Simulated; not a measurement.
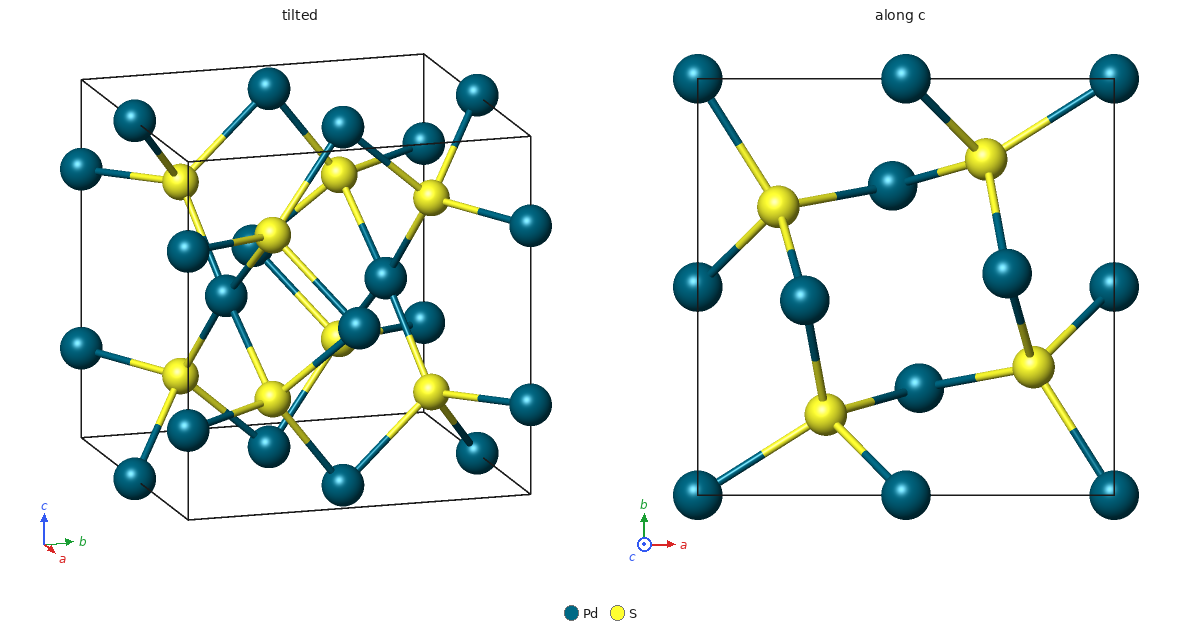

Structure drawing (ball-and-stick), viewed slightly off an axis and along the c axis. One conventional unit cell is framed, with atoms on its boundary repeated.

Cell constants: a = 6.429 Å, b = 6.429 Å, c = 6.611 Å, α = 90.00°, β = 90.00°, γ = 90.00°.

A stick is drawn for Pd–S up to 2.94 Å (cut-off distances).

What ratio of elements does the structure have?

Answer. PdS. The cell holds 8 Pd, 8 S, counting shared atoms by their share.

What space-group symmetry does the structure have?

Answer. P4_2/m (No. 84), with Pd on 2e, Pd on 2d, Pd on 4j and S on 8k.

Which atoms are bonded to Pd?

Answer. Each Pd has four S in a distorted square planar arrangement at about 2.3 Å.

What is the coordination of S?

Answer. Four Pd in a distorted tetrahedral arrangement at about 2.3 Å.

How do the bonded atoms link up through the crystal?

Answer. The bonds build a three-dimensional framework.

The structure comes from a structure as deposited in the Crystallography Open Database. Earlier steps of the study may have refined or changed the cell and positions. It went into a calculation with the program.

At this level of theory the cell isn't at rest (compressed, at 4 GPa), so its distances can differ from those at equilibrium, the more so the softer the solid.

Run time: the PBE single point behind this (16 atoms in its input) took 12 s of wall time on 4 threads of AMD EPYC 7R43 (Zen 3), with a peak memory of 1.1 GiB. Launch command: `dft run input.yaml --threads 4 --pin off --max-ram 10240MiB --backend cpu --events-out ev --progress --plain --runs-dir out`. The host was shared with other jobs. The program was a development build.
